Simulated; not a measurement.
System: SiC, space group P6_3mc (No. 186).

Structure:
```xyz
4
Lattice="3.0459 0.0000 0.0000 -1.5229 2.6378 0.0000 0.0000 0.0000 4.9972" Properties=species:S:1:pos:R:3 pbc="T T T"
Si    0.0000    1.7585    0.0230
Si    1.5229    0.8793    2.5216
C     0.0000    1.7585    1.9009
C     1.5229    0.8793    4.3995
```

How it was computed, with an electronic-structure code: proper piezoelectric stress tensor of an insulator from Berry phases at small strains, Voigt columns xx yy zz yz xz xy, Cartesian axes of the cell vectors; plane waves with PAW datasets, Γ-centred k mesh. Level: PBEsol, no spin polarisation.

- wave cutoff: 420 eV
- k mesh: 12×12×6
- occupations: fixed
- pressure: 7 GPa
- ions: relaxed
- strain amplitude: 0.002

Predict the piezoelectric tensor e in Voigt notation.

The largest component is e33 = 0.694 C/m². Five components exceed 1 % of the largest: e15 = −0.152, e24 = −0.152, e31 = −0.309, e32 = −0.309, e33 = 0.694 C/m².

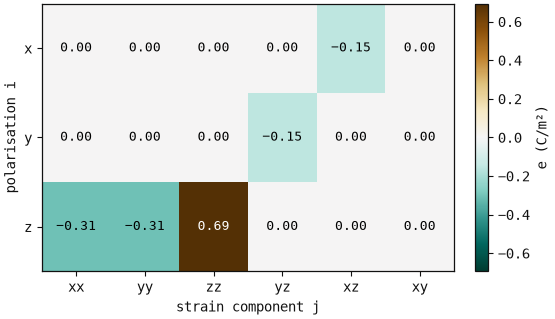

Run time: the PBEsol elastic-constant run behind this (4 atoms in its input) needed 2.6 min of wall time on one thread of Intel Xeon 6975P-C (Granite Rapids), with a peak memory of 0.52 GiB. The host was shared, so the time is rough. The program was a development build.
